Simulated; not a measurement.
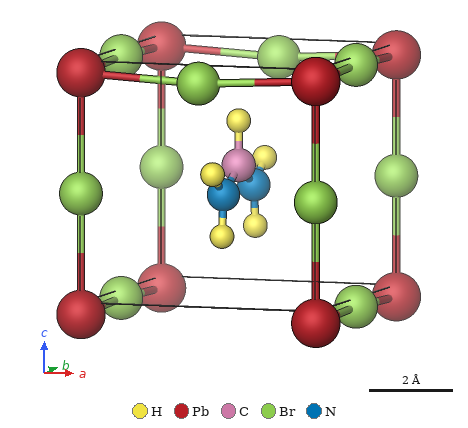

Structure drawing (ball-and-stick), viewed slightly off an axis. The parallelepiped is the conventional unit cell. Finite groups of bonded atoms are drawn whole.

H₅PbCBr₃N₂, space group Pmm2 (No. 25), a = 6.011 Å, b = 6.117 Å, c = 5.902 Å, α = 90.00°, β = 90.00°, γ = 90.00°. The model was built from a structure listed in the Materials Project. Earlier steps of the study may have refined or changed the cell and positions. It was run through an electronic-structure code as a DFT input.

This one geometry was computed with an electronic-structure code (DFT, plane waves, PAW) at five levels of theory: PBE0, PBE with spin-orbit coupling, r2SCAN, HSE06 and PBE.

**How does the band gap change with the level of theory?**

PBE with spin-orbit coupling: a gap of 0.57 eV, direct; PBE: a gap of 1.68 eV, direct; r2SCAN: a gap of 2.05 eV, direct; HSE06: a gap of 2.31 eV, direct; PBE0: a gap of 2.94 eV, direct.

**Collect the results in a table.**

| level | cutoff (eV) | k-mesh of the run's cell | gap (eV) | pressure (GPa) |
| --- | --- | --- | --- | --- |
| PBE0 | 420 | 4×4×4 | 2.94 | 0.7 |
| PBE with spin-orbit coupling | 420 | 4×4×4 | 0.57 | 2.0 |
| r2SCAN | 500 | 4×4×4 | 2.05 | 0.5 |
| HSE06 | 420 | 4×4×4 | 2.31 | 0.7 |
| PBE | 420 | 4×4×4 | 1.68 | 2.0 |

Gaps are taken on the k-mesh, the band path or extra points of each run.

Cost: 5 timed runs behind this (inputs of 12 atoms) took 27 s to 1.8 min of wall time each (median 38 s), on one NVIDIA H100 GPU, with 2 threads of AMD EPYC 7R13 (Zen 3). Among them: r2SCAN single point, 27 s; PBE band structure, 38 s; PBE0 single point, 79 s; HSE06 single point, 1.8 min. The times give a sense of scale, and aren't a controlled comparison. The hosts were shared with other jobs. The program was a development build.
